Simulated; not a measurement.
The calculation's input:

```
crystal:
  lattice:
    - [-2.0261375586, 2.0261375586, 5.1813792137]
    - [2.0261375586, -2.0261375586, 5.1813792137]
    - [2.0261375586, 2.0261375586, -5.1813792137]
  atoms:
    - { symbol: Sn, position: [0.75, 0.25, 0.5] }
    - { symbol: Sn, position: [0.0, 0.0, 0.0] }
    - { symbol: O, position: [0.7975932603, 0.7975932603, 0.0] }
    - { symbol: O, position: [0.9524067397, 0.4524067397, 0.5] }
    - { symbol: O, position: [0.2024067397, 0.2024067397, 0.0] }
    - { symbol: O, position: [0.5475932603, 0.0475932603, 0.5] }
basis:
  ecutwfc: 420
kpoints:
  mp_grid: { grid: [10, 10, 10] }
  band_path:
    path:
      - [[0.0, 0.0, 0.0], [0.0, 0.0, 0.5], [0.25, 0.25, 0.25], [0.0, 0.5, 0.0], [0.0, 0.0, 0.0], [0.5, 0.5, -0.5], [0.28822849, 0.71177151, -0.28822849]]
      - [[-0.28822849, 0.28822849, 0.28822849], [0.0, 0.0, 0.0]]
      - [[0.0, 0.0, 0.5], [-0.07645697, 0.07645697, 0.5]]
      - [[0.5, 0.5, -0.07645697], [0.5, 0.5, -0.5]]
    npoints: 14
hamiltonian:
  xc: pbe
scf:
  occupations: { method: gaussian, width: 0.02 }
  n_extra_bands: 15
output:
  forces: true
  stress: true
  eigenvalues: true
  populations: true
  dos: { projected: true, de: 0.02, nscf_kmesh: { grid: [15, 15, 15] } }
  bader: true
  write_density: true
  write_potential: true
  elf: true
  volumetric_format: npy
```

Launched as:

```sh
dft run input.yaml --threads 1 --pin off --max-ram 2560MiB --backend cpu --events-out ev --progress --plain --runs-dir out
```

Below, planes, directions and counts refer to the conventional cell (a = 4.05 Å, b = 4.05 Å, c = 10.36 Å, α = 90.00°, β = 90.00°, γ = 90.00°).

Space group I4₁/amd; a cell that goes back to a database of computed crystals (as listed there, or changed since), not necessarily the ambient phase.

These are results of DFT PBE, scalar-relativistic, plane waves, PAW, not measurements.

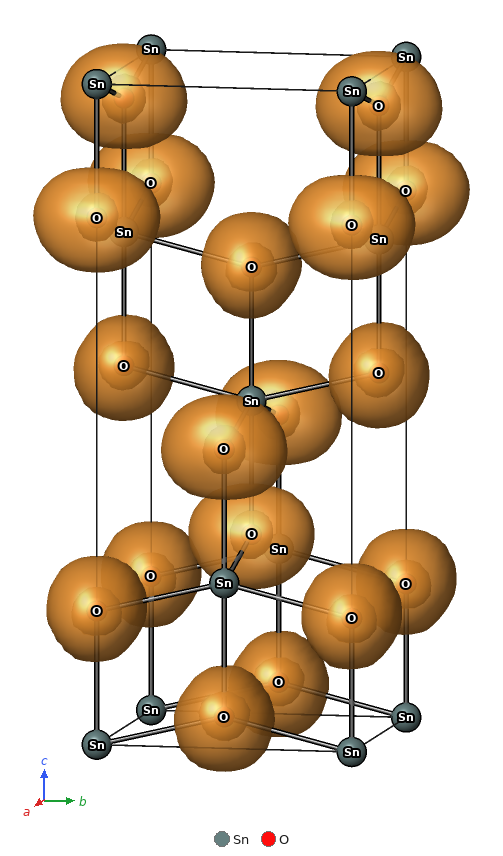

SnO$_{2}$. Isosurface of the ELF at 0.7 (orange), seen slightly off an axis. Only the valence region is drawn (cores and ρ < 0.01 e/Å³ removed). Sticks mark near contacts.

In a PAW calculation such maps are meaningful between the atoms, not at the nuclei.

### Identify the bonds, lone pairs and shells in this picture.

The surface consists of eight regions wrapped around O (the valence shell of each), counted in one cell of 12 atoms. Regions shared between cells count once. Profiles from the grid: Sn–O (2.09 Å): the ELF peaks at about 0.80 in the valence shell of O, 0.6 Å from its nucleus, and is about 0.25 at the midpoint: no shared electron pair shows on this line.

### Does the calculation give a band gap?

It is gapped, with a Kohn–Sham gap of 1.3 eV on the k-point mesh, an upper bound to the gap of this method.

The PBE single point behind this (6 atoms in its input) took 2.2 min of wall time on one thread of Arm Neoverse V1. The host was shared, and the program was a development build.
